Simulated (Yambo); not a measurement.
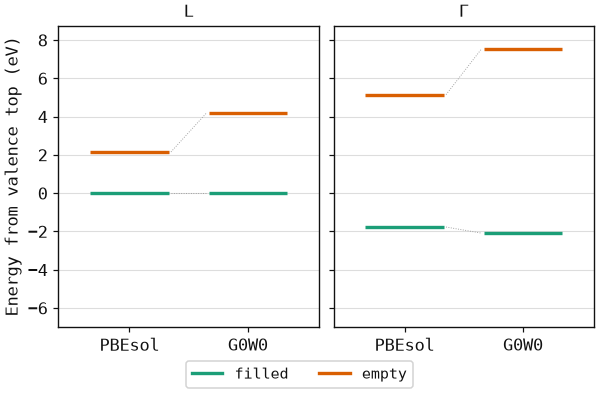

Levels at L and Γ in PBEsol and in G0W0, each set counted from its own valence top. Only the states that were corrected are drawn, so degenerate partners can be missing.

System: rocksalt CsH, space group Fm-3m, 2 atoms in the primitive cell; cubic a = 6.376 Å. Starting point: PBEsol, PseudoDojo 0.4.1 SR PBEsol standard, no spin polarisation, no spin-orbit coupling, 6×6×6 k mesh, 980 eV cutoff, fixed occupations (Yambo). Many-body step: G0W0 with frequency dependence of W plasmon pole, bands in the response 155, bands in the self-energy 155, cutoff of the response matrix 5 Ry and cutoff of exchange and Vxc 72 Ry.

**By how much does the gap open?**

Over the k points that were corrected, the smallest gap goes from 2.15 eV in PBEsol (direct at L) to 4.19 eV in G0W0 (direct at L), a change of +2.04 eV (+95 %).

**What are the quasiparticle weights at the band edges?**

The quasiparticle weight (renormalisation factor) lies between 0.80 and 0.87 for the top filled and first empty levels.

**Is the correction a rigid shift of the empty levels?**

Counted from the valence top, the lowest empty level moves by +2.04 eV at L and +2.40 eV at Γ: a spread of 0.36 eV on a mean of 2.22 eV, so one scissor shift describes this level only roughly. Only one empty level a point was corrected, so a higher one could drop under them. The top filled level also moves against the valence top, by −0.32 eV at Γ.

```csv
k point,PBEsol direct gap (eV),G0W0 direct gap (eV)
L,2.15,4.19
Γ,6.92,9.63
```

Spin-orbit coupling is left out, which matters for Cs. Bands, cutoffs and mesh are finite, so these values aren't at the basis limit.

Time and hardware: the Yambo run behind this (2 atoms in its input) took 9.1 min of wall time on one thread of Arm Neoverse V2. The host was shared with other jobs. The ground-state run before it isn't counted.
